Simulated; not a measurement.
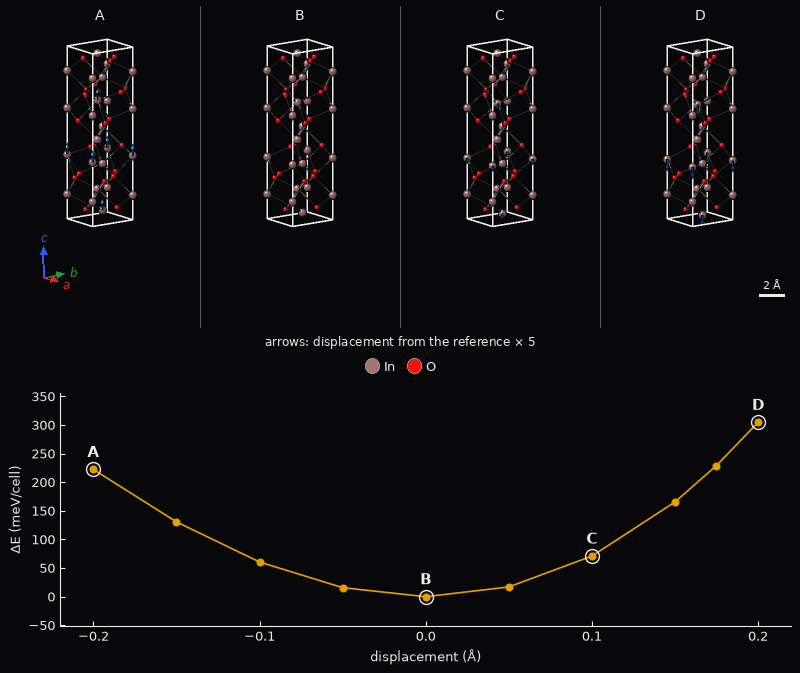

A scan of a crystal of In2O3 (R-3c): an In atom (one in each cell of 10 atoms) is moved towards the nearest copy of atom 2 (In) at 3.095 Å, all else fixed. The lettered frames are marked on the plot. A ball-and-stick model of the conventional cell (3 times the calculation's cell), seen slightly off an axis. Blue arrows: displacements from the reference. Lengths and directions refer to the drawn axes.

Theory: DFT LDA, scalar-relativistic, plane waves, PAW. (plane-wave cutoff 420 eV; k-point mesh 6 × 6 × 6; occupations gaussian; smearing width 0.05 eV; no spin polarisation). Energies (free energies at the smearing named) are counted from the relaxed crystal.

Q: Read off the main features of the energy profile.

A: The lowest computed point lies at the displacement 0.00 Å (0 meV/cell). At the ends of the scan the energy is 222 meV/cell (−0.20 Å) and 305 meV/cell (0.20 Å). The curvature at zero is about 13 eV/Å². The well is lopsided: at ±0.200 Å the energy is 1.4 times higher on the positive side. The distortion takes the space group from R-3c to R3.

Run times: 10 of the runs behind this (LDA single point; inputs of 10 atoms) needed 24 to 34 s of wall time each (median 26 s), on 2 threads of Intel Xeon at 2.5 GHz (Skylake/Cascade Lake). The hosts were shared, and the program was a development build.
